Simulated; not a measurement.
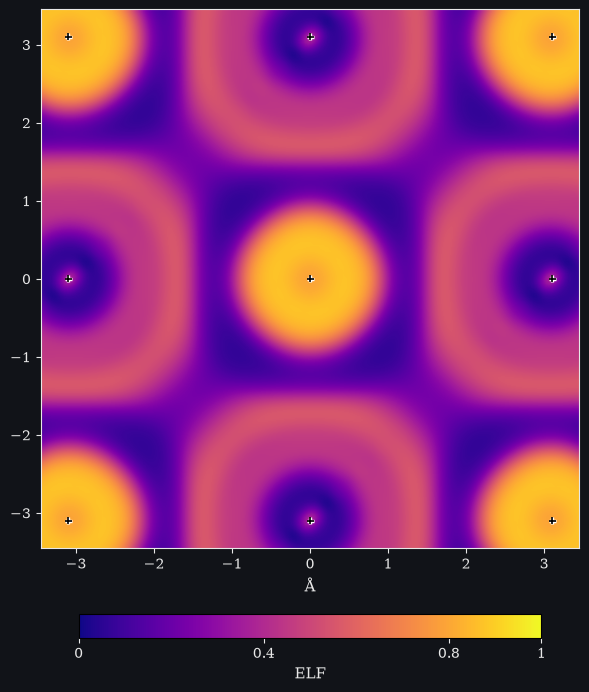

The ELF on a plane through atoms (crosses mark nuclei in the plane).

All numbers below come from DFT, LDA, PAW with the program's default frozen-core files, scalar-relativistic.

Candidates:
A. LuBi, a = 6.20 Å, b = 6.20 Å, c = 6.20 Å, α = 90.00°, β = 90.00°, γ = 90.00°. Space group Fm-3m; a structure from a database of computed crystals, not necessarily the ambient phase; computed pressure about −4 GPa in this cell.
B. Co, a = 2.47 Å, b = 2.47 Å, c = 4.02 Å, α = 90.00°, β = 90.00°, γ = 120.00°. Space group P6₃/mmc; a structure from a database of computed crystals, not necessarily the ambient phase; computed pressure about −14 GPa in this cell; spin-polarised.

Q: Which system is this?

A: Candidate A: LuBi on the (010) plane of the conventional cell, which holds Lu and Bi. Lu–Bi (3.10 Å): the ELF peaks at about 0.55 in the valence shell of Bi, 1.4 Å from its nucleus, and is about 0.45 at the midpoint.

Time and hardware: of two timed runs behind this (inputs of 2 atoms), the shorter took 15 s of wall time and the longer 23 s, on one thread of Arm Neoverse V2 (where recorded). Some hosts were shared, so the times are rough. The program was a development build.
